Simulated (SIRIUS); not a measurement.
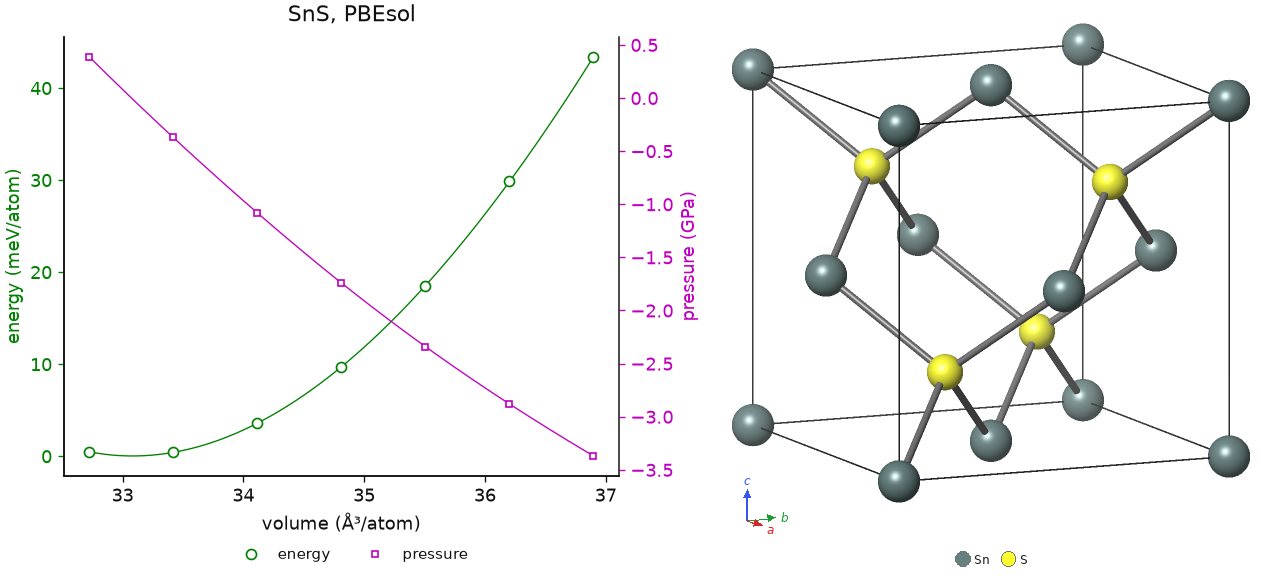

Calculation (SIRIUS 7.12.0): plane-wave DFT, no spin polarisation; energies at scaled volumes of the given cell, shape and fractions fixed, counted from the fit's minimum, third-order Birch-Murnaghan fit. Level: PBEsol.

- k mesh: 7×7×7
- occupations: Fermi–Dirac
- smearing width: 0.05 eV
- potentials: dojo sr pbesol 0.4.1 standard
- wave cutoff: 983 eV
- density cutoff: 3932 eV

Starting cell:
```cif
data_structure
_symmetry_space_group_name_H-M 'P 1'
_symmetry_Int_Tables_number 1
_cell_length_a 4.6176
_cell_length_b 4.6176
_cell_length_c 4.6176
_cell_angle_alpha 60.000
_cell_angle_beta 60.000
_cell_angle_gamma 60.000
_cell_volume 69.62
loop_
_atom_site_label
_atom_site_type_symbol
_atom_site_fract_x
_atom_site_fract_y
_atom_site_fract_z
_atom_site_occupancy
Sn1 Sn 0.00000 0.00000 0.00000 1
S1 S 0.25000 0.25000 0.25000 1
```

Figure. Energy and pressure against volume for SnS, space group F-43m (No. 216). The conventional cell is drawn beside the plot.

A third-order Birch–Murnaghan fit gives V0 = 33.08 Å³/atom, B0 = 36.9 GPa and B′ = 3.2. The energy is 0.46 meV/atom at volume 32.72 Å³/atom and 43.41 meV/atom at 36.90 Å³/atom; the lowest computed point is at volume 33.42 Å³/atom (0.40 meV/atom), in a single well. The pressure falls from 0.39 GPa at volume 32.72 Å³/atom to −3.37 GPa at 36.90 Å³/atom, and changes sign near 33.08 Å³/atom.

Cost: the PBEsol equation of state behind this (2 atoms in its input) needed 4.4 min of wall time on one thread of Intel Xeon Platinum 8488C (Sapphire Rapids). The host was shared, so the time is rough.
